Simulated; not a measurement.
## AlIr (space group Pm-3m, No. 221): the states at the Fermi level

The calculation's input:

```yaml
crystal:
  lattice:
    - [2.99455485, 0.0, 0.0]
    - [0.0, 2.99455485, 0.0]
    - [0.0, 0.0, 2.99455485]
  atoms:
    - { symbol: Al, position: [0.0, 0.0, 0.0] }
    - { symbol: Ir, position: [0.5, 0.5, 0.5] }
basis:
  ecutwfc: 420
kpoints:
  mp_grid: { grid: [14, 14, 14] }
hamiltonian:
  xc: pbe
scf:
  occupations: { method: gaussian, width: 0.05 }
output:
  forces: true
  eigenvalues: true
  eigenstates:
    nscf_kmesh: { grid: [28, 28, 28] }
    top_band: c12
    de_dk: true
    localisation: true
  stress: true
checkpoint:
  write: ck
  compress: false
  write_wavefunctions: false
  write_every: 100000
magnetization:
  noncollinear: true
  spin_orbit: true
```

Run with:

```sh
dft run input.yaml --threads 1 --pin off --max-ram 3072MiB --backend cpu --events-out ev --progress --plain --runs-dir out
```

Theory: DFT PBE, spin-orbit coupling, plane waves, PAW; levels and slopes on a dense k mesh at the converged density. Non-magnetic. With an inversion centre and no moment every band is doubly degenerate; a pair is shown and named once. k mesh for the levels: 28×28×28. Cell and positions as given, without relaxation (residual pressure 5 GPa). The cell comes from a database of computed structures, not from a measurement.

## 1. The sheets

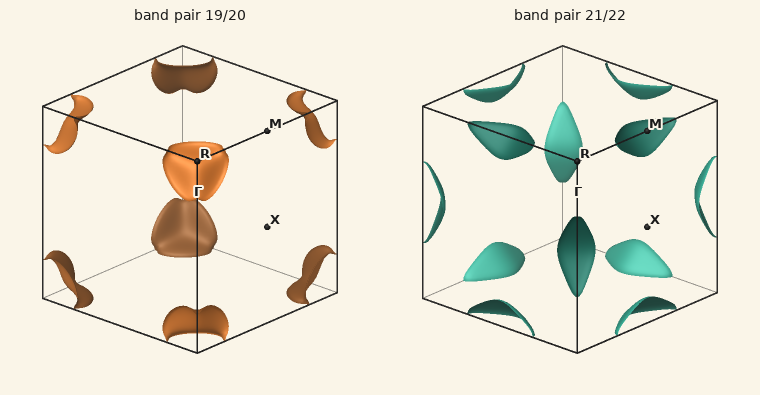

The figure shows the computed Fermi surface of this crystal. Each panel holds one band. The brighter face of a sheet looks towards empty states.

> Summarise the topology of this Fermi surface.

Two doubly degenerate bands cross the Fermi level; this is a three-dimensional metal.

Band pair 19/20: one hole pocket centred at R (3.0 % of the zone).
Band pair 21/22: three electron pockets centred at M (each 1.0 % of the zone).
A pocket cut by a face of the zone is counted once with the part on the opposite face.

## 2. Nesting

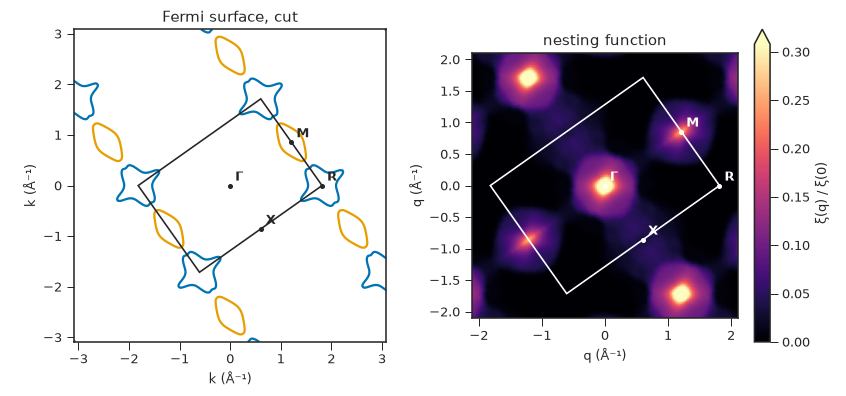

This crystal: a cut of the Fermi surface and the nesting function ξ(q) = Σ δ(ε_k) δ(ε_k+q) over all sheets (each δ a Gaussian as wide as the level changes between mesh points, at least 0.03 eV; heights depend on it), both in the plane through Γ, R and M.

> Where is the strongest nesting away from q = 0?

The highest maximum lies at M, at q = (0.00, −0.50, −0.50) in units of the primitive reciprocal vectors. It reaches 0.28 of the value at q = 0, against a mean of 0.04. A peak of ξ alone doesn't prove an instability there.

## 3. Speeds

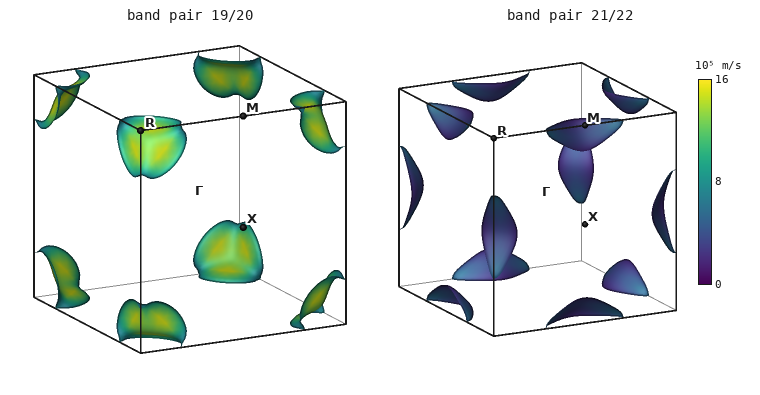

Fermi surface of this crystal, coloured by the Fermi speed.

> How fast are the electrons on each sheet?

Band pair 19/20: 7.3 to 15 × 10⁵ m/s over most of the sheet, 11 × 10⁵ m/s on average over states. Band pair 21/22: 2.0 to 5.5 × 10⁵ m/s over most of the sheet, 3.5 × 10⁵ m/s on average over states.

> Which of these bands adds most to the density of states at the Fermi level?

Band pair 21/22, with 0.31 of 0.39 states/eV per cell.

## 4. Cuts and bands

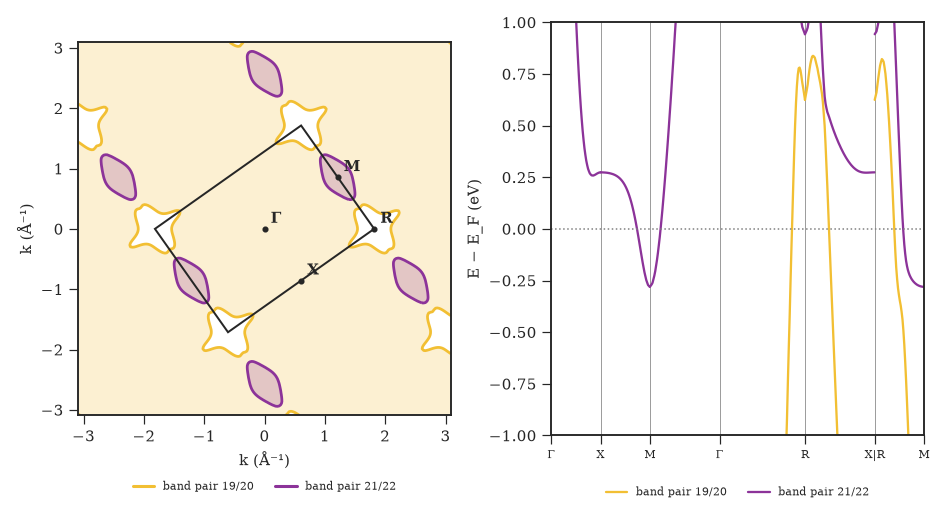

This crystal: cut through the Fermi surface in the plane through Γ, R and M, filled states shaded, and the bands that cross the Fermi level.

> Give each band's level at the labelled points, in eV from the Fermi level.

| band | Γ | R | M | X |
| --- | --- | --- | --- | --- |
| band pair 19/20 | below | +0.62 | below | below |
| band pair 21/22 | above | +0.94 | −0.28 | +0.27 |

Negative values are filled states; "above" and "below" lie outside the plotted window.

## 5. Quantum oscillations

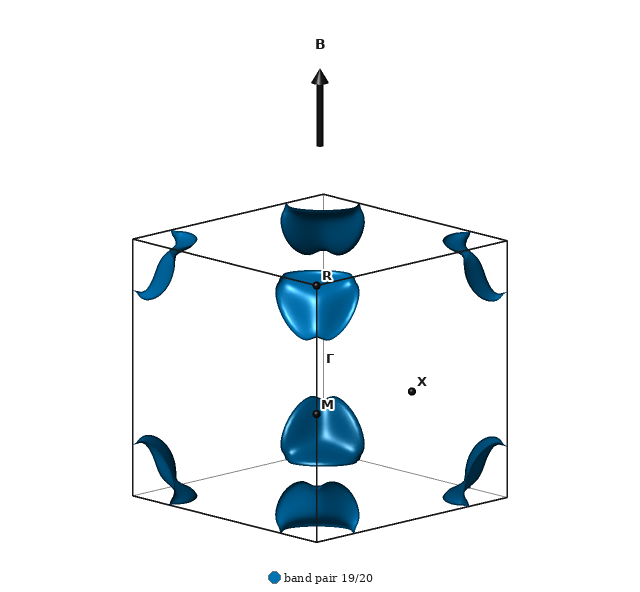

A band of this crystal with a closed pocket at the Fermi level (other bands may have more); the arrow B points along ⟨100⟩. One band is drawn. The brighter face of a sheet looks towards empty states. Conventional cell: a = 2.99 Å, b = 2.99 Å, c = 2.99 Å, α = 90.00°, β = 90.00°, γ = 90.00°.

> Estimate the largest cross-section normal to ⟨100⟩, and the quantum-oscillation frequency for a field along ⟨100⟩, of the pocket of band pair 19/20 at R.

The hole pocket of band pair 19/20 at R: about 0.69 Å⁻², so F = ħA/2πe ≈ 7.3 kT; it holds 0.060 holes per cell.

Necks and pockets thinner than about two mesh steps aren't resolved, so separate pockets may in truth be joined.

Cost: 98 s on 1 thread of Intel(R) Xeon(R) Platinum 8259CL CPU @ 2.50GHz (Skylake/Cascade Lake), with other jobs on the host, peak memory 0.78 GiB.
